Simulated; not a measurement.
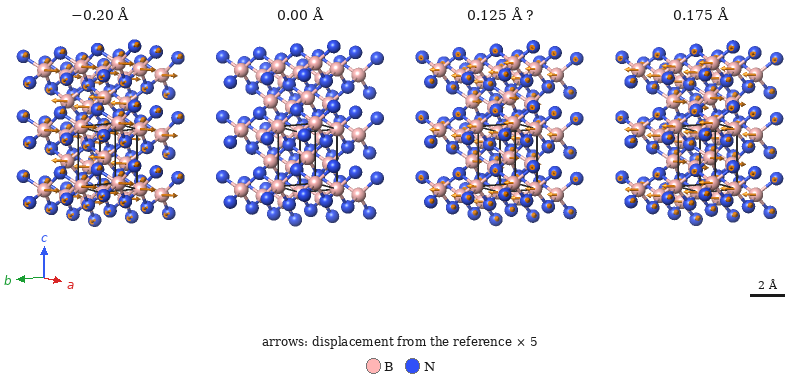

Energy scan for a crystal of BN (F-43m), in which a normal mode of wave vector (0, 1/2, 1/2) of the primitive cell, folded into a doubled cell, (one arbitrary combination within a set of 2 degenerate modes) is frozen in with the cell fixed, the amplitude being the largest displacement of an atom. The picture is a ball-and-stick view of the cell of the calculation, repeated 2 × 2 × 2 with one cell outlined, seen from a free direction. Orange arrows: displacements from the reference.

The calculation used an electronic-structure code, DFT PBE, scalar-relativistic, plane waves, PAW. (plane-wave cutoff 420 eV; k-point mesh 10 × 10 × 6; occupations gaussian; smearing width 0.05 eV; no spin polarisation). Energies (free energies at the smearing named) are counted from the cell as listed in its source, which wasn't relaxed.

```csv
largest displacement (Å),E − E(ref) (meV/cell)
−0.200,1526
−0.100,387
0.000,0
0.025,24
0.050,97
0.075,218
0.125,?
0.150,865
0.175,1174
```

One row is withheld. What is its energy?

A straight line between the two neighbours gives 649 meV/cell. A cubic through the four nearest rows (0.050, 0.075, 0.150, 0.175) gives, with Lagrange weights, (−0.2000)(97) + (0.5000)(218) + (1.0000)(865) + (−0.3000)(1174) = 602 meV/cell. The calculation gives 603 meV/cell, so the cubic is 1 meV/cell too low and the straight line 46 meV/cell too high, as the curve bends upwards here.

The whole profile:

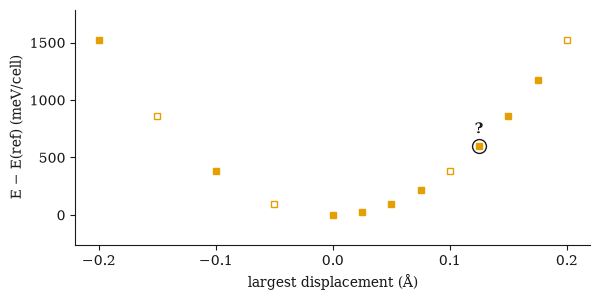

Wall times, where recorded: PBE single point (9 runs, 4 atoms), 1 to 2 s each; PBE phonon run, 9.7 s. They ran on 2 threads of Arm Neoverse V2. Launch command: `dft run input.yaml --threads 2 --pin off --max-ram 5120MiB --backend cpu --events-out ev --progress --plain --runs-dir out`. The times give a sense of scale, and aren't a controlled comparison. The hosts were shared, and the program was a development build.
